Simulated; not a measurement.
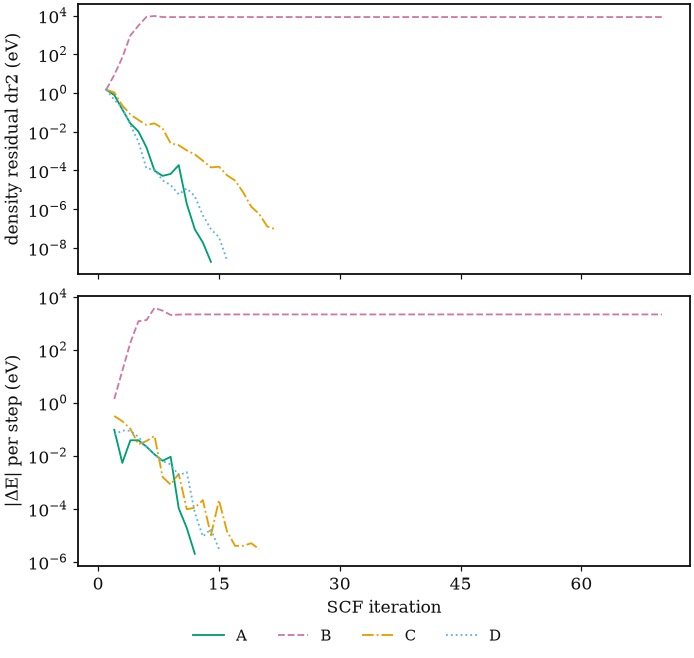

Convergence of one system under several settings.
SrVO3 (Pm-3m, 5 atoms in the cell); DFT, PBE+U, PAW, plane waves, scalar-relativistic; cutoff 420 eV, 6×6×6 k-mesh, Gaussian smearing of 0.02 eV, collinear spins, U = 3.25 eV on V d.

A: default SCF settings
B: linear mixing, beta 0.9, no preconditioner
C: Broyden, beta 0.5, preconditioner kerker_dos
D: Broyden, beta 0.3, history 8, no preconditioner

### How did each run end?

Run A converged in 14 iterations. Run D converged in 16 iterations. Run C converged in 22 iterations. Run B stopped unconverged after 70 (the residual grew by about 4 orders of magnitude and ended in a two-step oscillation).

### Which setting needs the fewest iterations here?

Run A (default SCF settings), with 14 against 16 for the next.

The converged runs agree in energy within 1 meV per atom.

Time and hardware: 4 timed runs behind this (inputs of 5 atoms; 1 unconverged or failed) lasted 4.9 to 85 s of wall time each, on 2 threads of Intel Xeon Platinum 8375C (Ice Lake). The hosts were shared with other jobs. The program was a development build.
